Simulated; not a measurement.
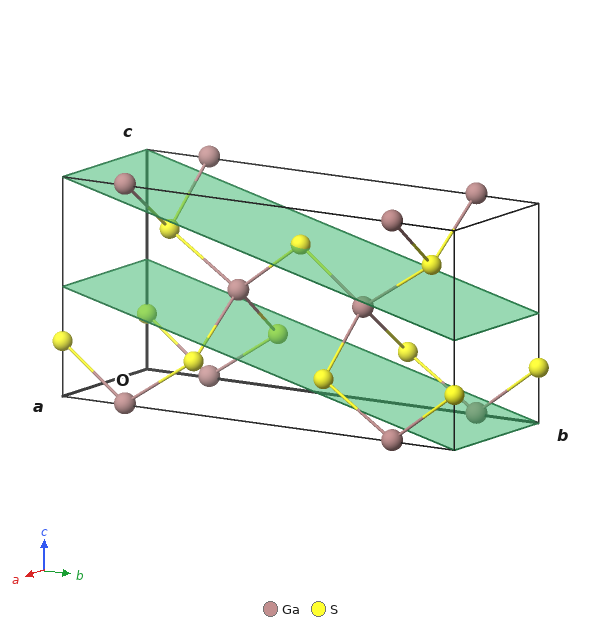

Crystal: Ga2S3, the input geometry of an electronic-structure calculation (not necessarily at equilibrium). Every member of one family of equally spaced planes, hx + ky + lz = a whole number, that cuts the unit cell is shaded (one member passes through the origin O, touching the cell only at an edge or corner). Symmetry computed with spglib at a tolerance of 0.002 Å; standard conventional cell.

a = 3.673 Å, b = 11.141 Å, c = 5.346 Å, α = 90.00°, β = 90.00°, γ = 90.00°.

Question: What are the Miller indices?

Answer: (0 1 2); the opposite sign names the same planes. The member next to the origin meets the axes a never, b at 1, c at 1/2.

Question: What is the spacing?

Answer: d = 2.599 Å.

Question: Which atoms of the cell lie in these planes (within 0.03 Å)?

Answer: 1 of the 6 S.

Question: The space group is No. 44, Imm2. How many reflections hkl are equivalent to this one (itself included), and does it occur?

Answer: 4 reflections are equivalent in the Laue class mmm. The reflection is systematically absent, by the centring.

Time and hardware: the LDA single point behind this (5 atoms in its input) was stopped at its time limit after 47 s of wall time on one thread (processor not recorded). The program was a development build.
